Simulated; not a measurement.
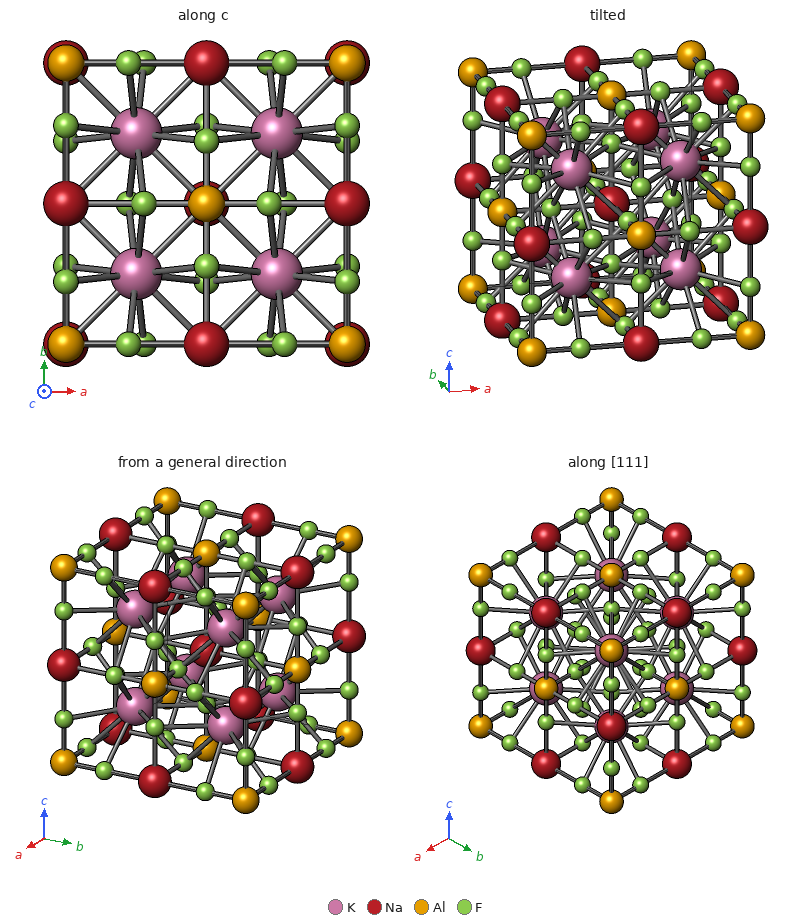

This ball-and-stick model is shown along the c axis, slightly off an axis, from a general direction and along [111]. Atoms at the boundary of the conventional unit cell (the box) are drawn once for each face, edge or corner they touch.

The composition is K$_{2}$NaAlF$_{6}$.

Which textbook structure type do you recognise?

Answer. Double perovskite (elpasolite, K₂NaAlF₆ type).

What are the neighbours of Na?

Answer. Six F in an octahedral arrangement.

What extended units do the bonds make?

Answer. With all bonds counted the structure is a three-dimensional framework. Leaving out the bonds to K and Na, what remains is separate AlF6 groups.

What is drawn is a structure as deposited in the Crystallography Open Database, scaled to 97.3 % of the listed volume; it hasn't been relaxed. The program was used for an electronic-structure calculation on it.

Timing: the run behind this (10 atoms in its input) took 57 s of wall time on one thread (processor not recorded). The program was a development build.
